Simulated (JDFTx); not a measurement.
## GaP: 7 runs along one coordinate

System: GaP (2 atoms in the cell).
Method: Kohn-Sham DFT of a periodic cell, PBEsol, PseudoDojo-SR-PBEsol-0.4.1-standard, no spin polarisation (JDFTx 1.7.0 (patched build)).

The 7 runs differ only in the geometry, by an even scaling of the cell at fixed fractional positions. The structure derives from an entry of the Crystallography Open Database.

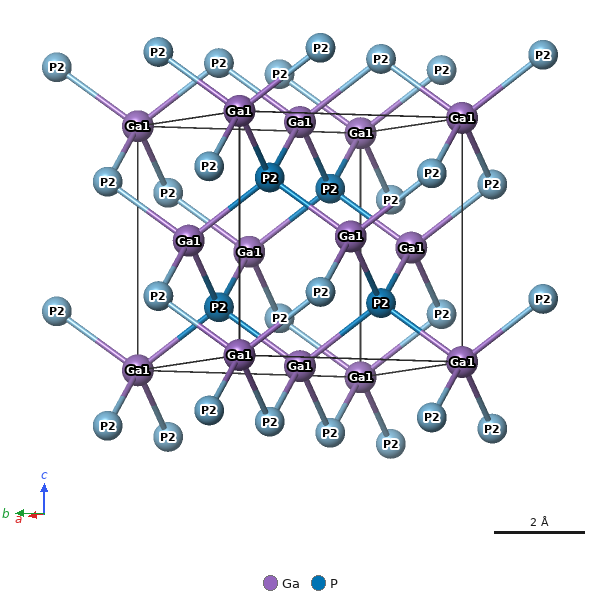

Figure 1. The structure of run 4 (ball-and-stick view of the cell 4 times as large as that of the calculation, set on its symmetry axes, seen at an oblique angle; neighbours outside the cell are drawn fainter; atoms are numbered from 1 in the order of the input). An atom can appear more than once, as a periodic image.

### Input of run 4
```
lattice \
    0.0000000000     5.1499761211     5.1499761211 \
    5.1499761211     0.0000000000     5.1499761211 \
    5.1499761211     5.1499761211     0.0000000000
coords-type Lattice
ion Ga     0.0000000000     0.0000000000     0.0000000000 1
ion P      0.7500000000     0.7500000000     0.7500000000 1

ion-species pseudo/Ga.upf
ion-species pseudo/P.upf
elec-cutoff 40 320
elec-ex-corr gga-PBEsol
kpoint-folding 8 8 8
elec-smearing Fermi 0.0018374661
elec-n-bands 15
electronic-SCF nIterations 100 energyDiffThreshold 1e-09
electronic-minimize nIterations 30 energyDiffThreshold 1e-7
forces-output-coords Cartesian

dump-name run.$VAR
dump End Ecomponents EigStats BandEigs Kpoints Forces Stress
```

Command:
```bash
jdftx -c 1 -i GaP.in -o GaP.out
```

Lattice vectors (Å) and fractional positions of run 4:
```
   0.000000    2.725250    2.725250
   2.725250    0.000000    2.725250
   2.725250    2.725250    0.000000
Ga  0.000000  0.000000  0.000000
P   0.750000  0.750000  0.750000
```

Run 5 differs from it as follows:
```diff
-    0.0000000000     5.1499761211     5.1499761211 \
-    5.1499761211     0.0000000000     5.1499761211 \
-    5.1499761211     5.1499761211     0.0000000000
+    0.0000000000     5.1840829172     5.1840829172 \
+    5.1840829172     0.0000000000     5.1840829172 \
+    5.1840829172     5.1840829172     0.0000000000
```

### Results, with one run withheld

| run | volume per atom (Å³) | free energy per atom, from the lowest run given (meV) | pressure (GPa) | gap on the mesh (eV) |
| --- | --- | --- | --- | --- |
| 1 | 19.026 | 17.29 | 5.34 | 1.38 |
| 2 | 19.431 | 6.51 | 3.17 | 1.43 |
| 3 | 19.836 | 0.93 | 1.22 | 1.48 |
| 4 | 20.240 | 0.00 | −0.52 | 1.52 |
| 5 | 20.645 | ? | ? | ? |
| 6 | 21.050 | 10.24 | −3.48 | 1.42 |
| 7 | 21.455 | 20.56 | −4.73 | 1.27 |

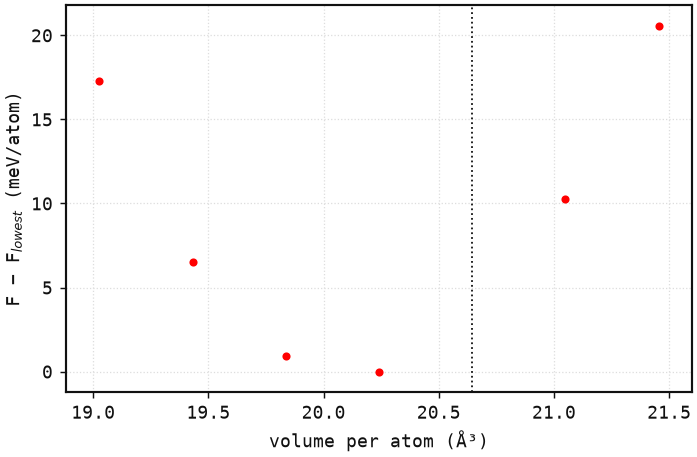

Figure 2. Free energy per atom of the runs given; the dotted line marks run 5.

What should run 5 give?

A cubic polynomial in V^(−2/3) (the Birch–Murnaghan form), fitted to the 6 runs given, misses them by at most 0.01 meV per atom. With x = V^(−2/3) − 0.13508 Å⁻², it reads F = −0.16807 − 120.19 x + 6.5403e+05 x² + 1.1899e+06 x³ (meV per atom). At run 5 it gives 3.25 meV per atom, and the run itself gives 3.25. The slope of the fit gives a pressure −dF/dV of −2.05 GPa there, and the run prints −2.08 GPa. The fit has its minimum at 20.122 Å³ per atom, where V d²F/dV² gives 84.6 GPa: the bulk modulus at this level, since symmetry fixes the shape and the positions. The gap on the mesh lies between 1.27 eV (run 7) and 1.52 eV (run 5); run 5 has 1.52 eV. These are gaps of this functional on this mesh, which can miss the band edges; they aren't the measured gap.

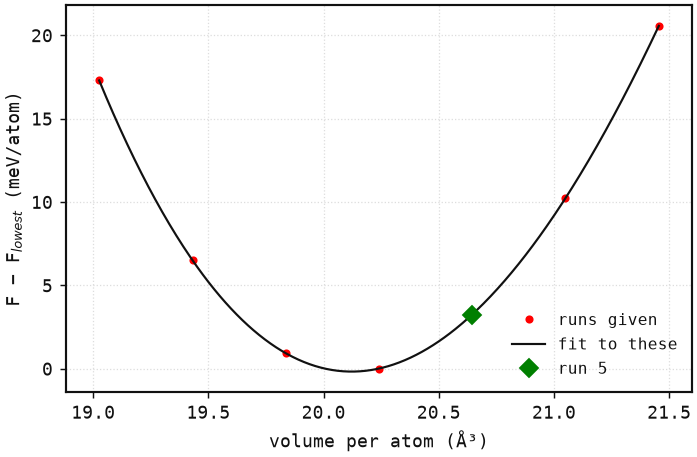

Figure 3. The fit and the withheld run.

### Some lines of the output (run 5)
```
[...]
unit cell volume = 278.642
     Etot =      -73.7951841981112437
        F =      -73.7951841984409072
	HOMO-LUMO gap: +0.055895
	Optical gap  : +0.057875 at state 0 ( [ +0.000000 +0.000000 +0.000000 ] spin 0 )
```

Run times: 7 timed runs behind this (PBEsol equation of state; inputs of 2 atoms) needed 60 to 70 s of wall time each (median 66 s), on one thread of Intel Xeon Platinum 8488C (Sapphire Rapids). The hosts were shared, so the times are rough.
